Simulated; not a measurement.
Geometry relaxation of C$_{9}$O (part 3 of 3)

The same run, continued: C$_{9}$O (slab, 10 atoms in the cell); DFT PBE+D3(BJ), scalar-relativistic, plane waves, PAW, no spin polarisation; cutoff 420 eV, 12×12×1 k-mesh, Gaussian smearing of 0.1 eV. The structure derives from an entry of the Crystallography Open Database. The input holds or restrains some coordinates. It belongs to a series of runs on one base structure; here: CO put at a top C site.

Geometry of the input (Å; fractional positions):
```
2.4650  0.0000  0.0000
-1.2325  2.1347  0.0000
0.0000  0.0000  30.2577
C  0.0000  0.0000  0.2809
C  0.6667  0.3333  0.2809
C  0.0000  0.0000  0.3923
C  0.3333  0.6667  0.3923
C  0.0000  0.0000  0.5036
C  0.6667  0.3333  0.5036
C  0.0000  0.0000  0.6150
C  0.3333  0.6667  0.6150
C  0.0000  0.0000  0.6672
O  0.0000  0.0000  0.7052
```

**Trajectory as extended XYZ, continued**
```
10
Lattice="2.4650 0.0000 0.0000 -1.2325 2.1347 0.0000 0.0000 0.0000 30.2577" Properties=species:S:1:pos:R:3:forces:R:3 step=3 energy=-2822.45354
C     0.0000    0.0000    8.5000    0.0000   0.0000   0.0079
C     1.2325    0.7116    8.5000    0.0000   0.0000  -0.0115
C     0.0000    0.0000   11.8692    0.0000   0.0000  -0.0021
C     0.0000    1.4232   11.8692    0.0000   0.0000  -0.0056
C     0.0000    0.0000   15.2046    0.0000   0.0000  -0.0167
C     1.2325    0.7116   15.2057    0.0000   0.0000  -0.0284
C     0.0000    0.0000   18.5649    0.0000   0.0000  -1.4336
C     0.0000    1.4232   18.3820    0.0000   0.0000  -0.3125
C     0.0000    0.0000   20.4118    0.0000   0.0000  -3.4715
O     0.0000    0.0000   21.5196    0.0000   0.0000   5.2746
10
Lattice="2.4650 0.0000 0.0000 -1.2325 2.1347 0.0000 0.0000 0.0000 30.2577" Properties=species:S:1:pos:R:3:forces:R:3 step=4 energy=-2823.02947
C     0.0000    0.0000    8.5000    0.0000   0.0000   0.0089
C     1.2325    0.7116    8.5000    0.0000   0.0000  -0.0118
C     0.0000    0.0000   11.8692    0.0000   0.0000   0.0070
C     0.0000    1.4232   11.8692    0.0000   0.0000   0.0083
C     0.0000    0.0000   15.2781    0.0000   0.0000  -0.1180
C     1.2325    0.7116   15.2782    0.0000   0.0000  -0.1281
C     0.0000    0.0000   18.3693    0.0000   0.0000  -2.8306
C     0.0000    1.4232   18.2246    0.0000   0.0000   1.0778
C     0.0000    0.0000   20.5518    0.0000   0.0000  -3.5701
O     0.0000    0.0000   21.6498    0.0000   0.0000   5.5558
10
Lattice="2.4650 0.0000 0.0000 -1.2325 2.1347 0.0000 0.0000 0.0000 30.2577" Properties=species:S:1:pos:R:3:forces:R:3 step=5 energy=-2823.35867
C     0.0000    0.0000    8.5000    0.0000   0.0000   0.0120
C     1.2325    0.7116    8.5000    0.0000   0.0000  -0.0127
C     0.0000    0.0000   11.8692    0.0000   0.0000   0.0068
C     0.0000    1.4232   11.8692    0.0000   0.0000   0.0192
C     0.0000    0.0000   15.3461    0.0000   0.0000  -0.2390
C     1.2325    0.7116   15.3453    0.0000   0.0000  -0.3353
C     0.0000    0.0000   18.1742    0.0000   0.0000  -0.9654
C     0.0000    1.4232   18.1418    0.0000   0.0000   0.1578
C     0.0000    0.0000   20.6546    0.0000   0.0000  -7.2265
O     0.0000    0.0000   21.7308    0.0000   0.0000   8.5840
10
Lattice="2.4650 0.0000 0.0000 -1.2325 2.1347 0.0000 0.0000 0.0000 30.2577" Properties=species:S:1:pos:R:3:forces:R:3 step=6 energy=-2823.79141
C     0.0000    0.0000    8.5000    0.0000   0.0000   0.0123
C     1.2325    0.7116    8.5000    0.0000   0.0000  -0.0128
C     0.0000    0.0000   11.8692    0.0000   0.0000   0.0009
C     0.0000    1.4232   11.8692    0.0000   0.0000   0.0117
C     0.0000    0.0000   15.2794    0.0000   0.0000  -0.2698
C     1.2325    0.7116   15.2779    0.0000   0.0000  -0.3736
C     0.0000    0.0000   18.0628    0.0000   0.0000  -0.2141
C     0.0000    1.4232   18.0545    0.0000   0.0000   0.1414
C     0.0000    0.0000   20.7740    0.0000   0.0000   2.5722
O     0.0000    0.0000   21.9261    0.0000   0.0000  -1.8681
10
Lattice="2.4650 0.0000 0.0000 -1.2325 2.1347 0.0000 0.0000 0.0000 30.2577" Properties=species:S:1:pos:R:3:forces:R:3 step=7 energy=-2823.97212
C     0.0000    0.0000    8.5000    0.0000   0.0000   0.0117
C     1.2325    0.7116    8.5000    0.0000   0.0000  -0.0123
C     0.0000    0.0000   11.8692    0.0000   0.0000  -0.0174
C     0.0000    1.4232   11.8692    0.0000   0.0000  -0.0153
C     0.0000    0.0000   15.1535    0.0000   0.0000  -0.1525
C     1.2325    0.7116   15.1519    0.0000   0.0000  -0.1938
C     0.0000    0.0000   18.0654    0.0000   0.0000  -0.0588
C     0.0000    1.4232   18.0632    0.0000   0.0000   0.0787
C     0.0000    0.0000   20.9740    0.0000   0.0000   1.1662
O     0.0000    0.0000   22.1156    0.0000   0.0000  -0.8053
10
Lattice="2.4650 0.0000 0.0000 -1.2325 2.1347 0.0000 0.0000 0.0000 30.2577" Properties=species:S:1:pos:R:3:forces:R:3 step=8 energy=-2824.05279
C     0.0000    0.0000    8.5000    0.0000   0.0000   0.0095
C     1.2325    0.7116    8.5000    0.0000   0.0000  -0.0121
C     0.0000    0.0000   11.8692    0.0000   0.0000  -0.0466
C     0.0000    1.4232   11.8692    0.0000   0.0000  -0.0590
C     0.0000    0.0000   15.0255    0.0000   0.0000  -0.0433
C     1.2325    0.7116   15.0240    0.0000   0.0000  -0.0288
C     0.0000    0.0000   18.0909    0.0000   0.0000   0.0834
C     0.0000    1.4232   18.0968    0.0000   0.0000  -0.0776
C     0.0000    0.0000   21.1687    0.0000   0.0000   0.0912
O     0.0000    0.0000   22.3023    0.0000   0.0000   0.0869
10
Lattice="2.4650 0.0000 0.0000 -1.2325 2.1347 0.0000 0.0000 0.0000 30.2577" Properties=species:S:1:pos:R:3:forces:R:3 step=9 energy=-2824.08062
C     0.0000    0.0000    8.5000    0.0000   0.0000   0.0094
C     1.2325    0.7116    8.5000    0.0000   0.0000  -0.0116
C     0.0000    0.0000   11.8692    0.0000   0.0000  -0.0459
C     0.0000    1.4232   11.8692    0.0000   0.0000  -0.0591
C     0.0000    0.0000   15.0277    0.0000   0.0000  -0.0094
C     1.2325    0.7116   15.0269    0.0000   0.0000   0.0016
C     0.0000    0.0000   18.1764    0.0000   0.0000   0.0332
C     0.0000    1.4232   18.1785    0.0000   0.0000  -0.0106
C     0.0000    0.0000   21.3687    0.0000   0.0000  -0.0017
O     0.0000    0.0000   22.5021    0.0000   0.0000   0.0940
10
Lattice="2.4650 0.0000 0.0000 -1.2325 2.1347 0.0000 0.0000 0.0000 30.2577" Properties=species:S:1:pos:R:3:forces:R:3 step=10 energy=-2824.09572
C     0.0000    0.0000    8.5000    0.0000   0.0000   0.0094
C     1.2325    0.7116    8.5000    0.0000   0.0000  -0.0116
C     0.0000    0.0000   11.8692    0.0000   0.0000  -0.0371
C     0.0000    1.4232   11.8692    0.0000   0.0000  -0.0471
C     0.0000    0.0000   15.0574    0.0000   0.0000   0.0065
C     1.2325    0.7116   15.0572    0.0000   0.0000   0.0040
C     0.0000    0.0000   18.2632    0.0000   0.0000   0.0724
C     0.0000    1.4232   18.2671    0.0000   0.0000  -0.0356
C     0.0000    0.0000   21.5627    0.0000   0.0000  -0.0517
O     0.0000    0.0000   22.6961    0.0000   0.0000   0.0908
10
Lattice="2.4650 0.0000 0.0000 -1.2325 2.1347 0.0000 0.0000 0.0000 30.2577" Properties=species:S:1:pos:R:3:forces:R:3 step=11 energy=-2824.10456
C     0.0000    0.0000    8.5000    0.0000   0.0000   0.0089
C     1.2325    0.7116    8.5000    0.0000   0.0000  -0.0116
C     0.0000    0.0000   11.8692    0.0000   0.0000  -0.0229
C     0.0000    1.4232   11.8692    0.0000   0.0000  -0.0296
C     0.0000    0.0000   15.1091    0.0000   0.0000   0.0211
C     1.2325    0.7116   15.1092    0.0000   0.0000   0.0184
C     0.0000    0.0000   18.4417    0.0000   0.0000  -0.0052
C     0.0000    1.4232   18.4423    0.0000   0.0000  -0.0099
C     0.0000    0.0000   21.7616    0.0000   0.0000  -0.4865
O     0.0000    0.0000   22.8915    0.0000   0.0000   0.5172
10
Lattice="2.4650 0.0000 0.0000 -1.2325 2.1347 0.0000 0.0000 0.0000 30.2577" Properties=species:S:1:pos:R:3:forces:R:3 step=12 energy=-2824.10873
C     0.0000    0.0000    8.5000    0.0000   0.0000   0.0104
C     1.2325    0.7116    8.5000    0.0000   0.0000  -0.0116
C     0.0000    0.0000   11.8692    0.0000   0.0000  -0.0097
C     0.0000    1.4232   11.8692    0.0000   0.0000  -0.0077
C     0.0000    0.0000   15.1989    0.0000   0.0000  -0.0016
C     1.2325    0.7116   15.1987    0.0000   0.0000  -0.0063
C     0.0000    0.0000   18.5118    0.0000   0.0000  -0.0210
C     0.0000    1.4232   18.5101    0.0000   0.0000   0.0558
C     0.0000    0.0000   21.9558    0.0000   0.0000  -0.4381
O     0.0000    0.0000   23.0863    0.0000   0.0000   0.4307
10
Lattice="2.4650 0.0000 0.0000 -1.2325 2.1347 0.0000 0.0000 0.0000 30.2577" Properties=species:S:1:pos:R:3:forces:R:3 step=13 energy=-2824.10797 accepted=F
C     0.0000    0.0000    8.5000    0.0000   0.0000   0.0097
C     1.2325    0.7116    8.5000    0.0000   0.0000  -0.0116
C     0.0000    0.0000   11.8692    0.0000   0.0000  -0.0003
C     0.0000    1.4232   11.8692    0.0000   0.0000   0.0022
C     0.0000    0.0000   15.2381    0.0000   0.0000  -0.0049
C     1.2325    0.7116   15.2372    0.0000   0.0000   0.0254
C     0.0000    0.0000   18.6910    0.0000   0.0000  -0.0529
C     0.0000    1.4232   18.6885    0.0000   0.0000   0.0419
C     0.0000    0.0000   22.1340    0.0000   0.0000   0.6122
O     0.0000    0.0000   23.2735    0.0000   0.0000  -0.6203
10
Lattice="2.4650 0.0000 0.0000 -1.2325 2.1347 0.0000 0.0000 0.0000 30.2577" Properties=species:S:1:pos:R:3:forces:R:3 step=14 energy=-2824.11065
C     0.0000    0.0000    8.5000    0.0000   0.0000   0.0098
C     1.2325    0.7116    8.5000    0.0000   0.0000  -0.0120
C     0.0000    0.0000   11.8692    0.0000   0.0000  -0.0023
C     0.0000    1.4232   11.8692    0.0000   0.0000   0.0008
C     0.0000    0.0000   15.2294    0.0000   0.0000   0.0038
C     1.2325    0.7116   15.2294    0.0000   0.0000  -0.0025
C     0.0000    0.0000   18.5986    0.0000   0.0000   0.0034
C     0.0000    1.4232   18.5992    0.0000   0.0000  -0.0031
C     0.0000    0.0000   22.0065    0.0000   0.0000   0.0252
O     0.0000    0.0000   23.1408    0.0000   0.0000  -0.0231
```

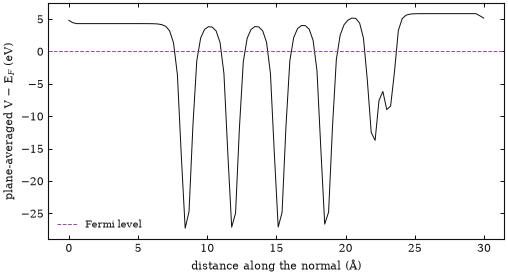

Fig. 1: Plane average of the electrostatic potential energy of an electron across the cell, from the Fermi level. The vacuum level lies 5.83 eV above the Fermi level on the upper side and 4.29 eV on the lower.

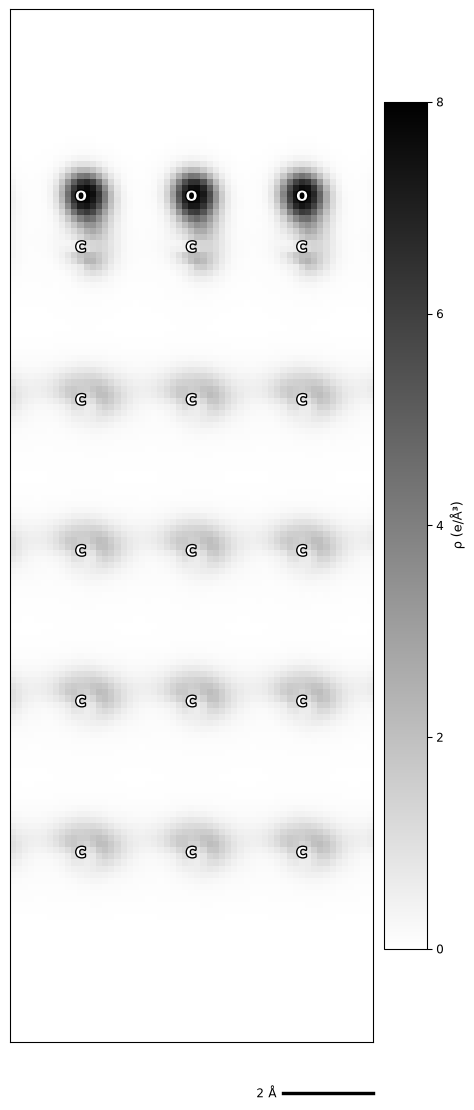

Fig. 2: Valence electron density on the (100) plane of the calculation cell, a cut from vacuum to vacuum. The section cuts through C and O sites. C–O (1.13 Å): ρ is about 4.1 e/Å³ halfway. The density dies away to nearly zero in the vacuum. The plotted fields are those of the smooth pseudo-waves, so they aren't physical inside the PAW spheres.

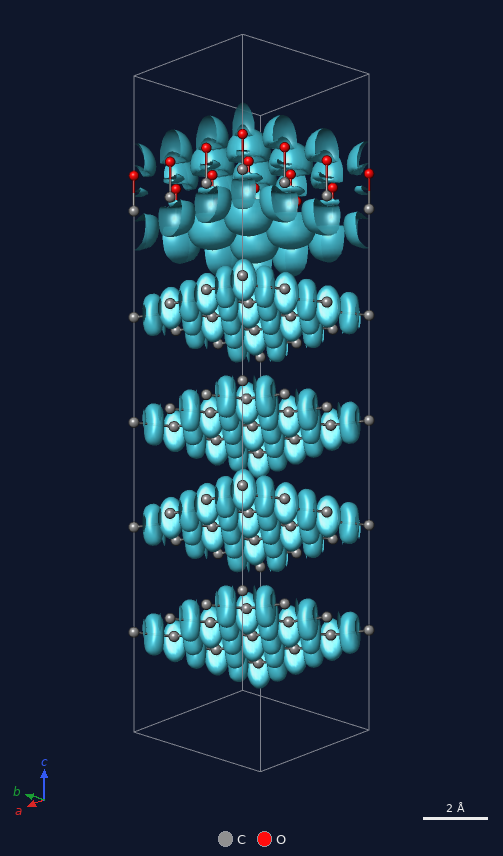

Fig. 3: Isosurface of the electron localisation function at 0.8 (cyan), seen at an oblique angle. Core shells and regions of very low density are left out. Sticks mark near contacts. Profiles from the grid: C–O (1.13 Å): the ELF peaks at about 0.85 between the atoms (inside overlapping PAW spheres, so only a guide) (a multiple bond by its length, whose ELF region spreads away from the axis). C–C (1.42 Å): the ELF peaks at about 0.95 between the atoms (localised, shared-pair bonding).

**Summary**

| quantity | value |
| --- | --- |
| outcome | converged under the restraints of the input |
| electrons treated | 42 |
| free energy | −2824.1107 eV |
| work function, top face | 5.83 eV |
| work function, bottom face | 4.29 eV |
| Fermi energy | 1.496 eV |
| gap on the k-point mesh | none (metallic) |
| final volume | 159.22 Å³ |
| work function (upper face) | 5.83 eV |
| largest force (length of the vector) at the end, held atoms and coordinates included | 0.025 eV/Å |
| wall time | 67 s (CPU time 2.2 min) |
| peak memory | 0.47 GiB |

Warnings of the run: the exchange-correlation potential is rough where the density is thin.

Hardware: 2 threads of AMD EPYC 7R43 (Zen 3). The host was shared, and the program was a development build.
